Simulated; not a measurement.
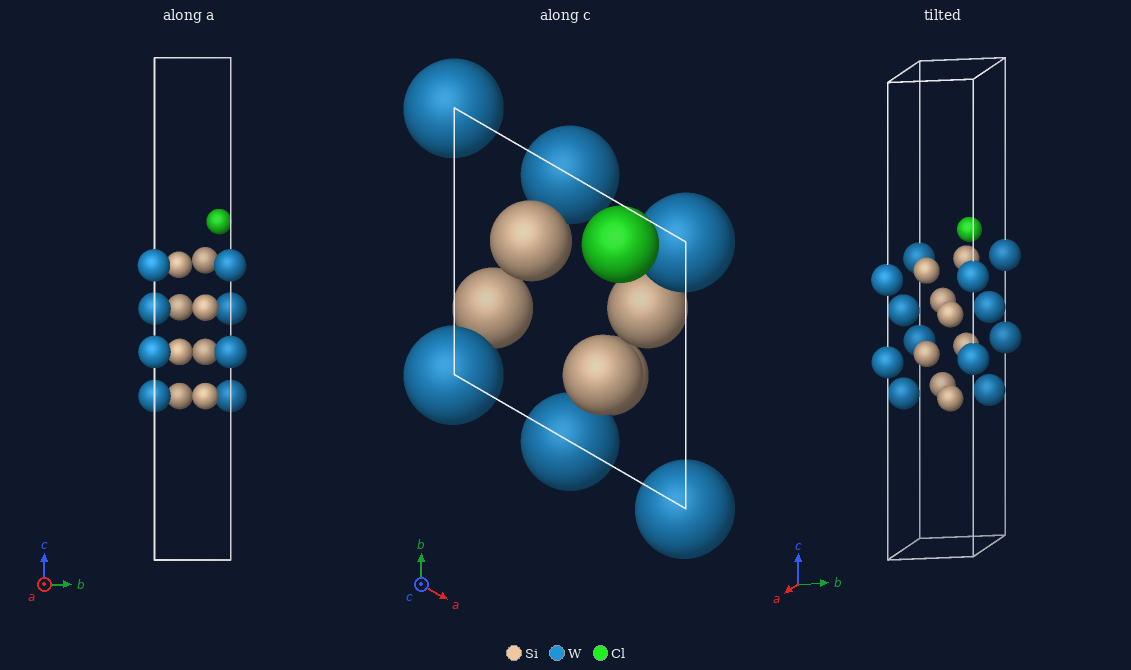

A spheres-only rendering, viewed along the a axis, along the c axis and slightly off an axis. Atoms at the boundary of the simulation cell (the box) are drawn once for each face, edge or corner they touch.

The material is Si₈W₄Cl. Atoms per cell: 13 (8 Si, 4 W, 1 Cl).

The model was built from a structure based on an entry of the Crystallography Open Database, from which, or from its relaxed cell, a slab was cut and an adsorbate added. The atoms were relaxed in a fixed cell with DFT PBEsol, scalar-relativistic, plane waves, PAW, but for six held in place.

Some atoms or directions were held in place while the rest relaxed, and force components of up to 2.0 eV/Å remain.

The PBEsol relaxation behind this (13 atoms in its input) needed 3.8 min of wall time on one thread of Intel Xeon 6975P-C (Granite Rapids), with a peak memory of 0.96 GiB. The host was shared with other jobs. The program was a development build.
